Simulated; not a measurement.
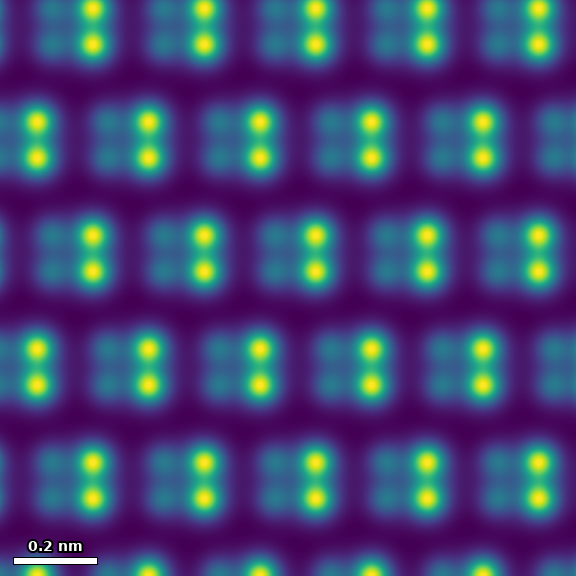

Integrated-DPC-like image of a crystal. Simulated as the projected potential of neutral atoms (B = 0.5 Å²) blurred by a 0.50 Å probe, the thin-sample limit of integrated differential phase contrast.

**Give the net of the columns and its spacings.**

The pattern repeats on a centred rectangular net of 2.7 × 5.5 Å.

**What is the plane group of the image?**

cm: mirror lines alternating with glide lines on a centred net, no rotation.

**How many columns does the smallest repeating cell hold, and how many levels of brightness?**

4 columns in the primitive cell of 7.5 Å², with 2 levels of brightness (about 100, 40 % of the brightest, counted from the darkest point).

The crystal is ZnO (P6_3mc, No. 186) seen along [101]. Structure: coordinates from a relaxation at fixed volume with DFT PBEsol, scalar-relativistic, plane waves, PAW.

Cost: the PBEsol fixed-volume relaxation behind this (4 atoms in its input) needed 7.2 s (wall time) on 4 threads (processor not recorded). The program was a development build.
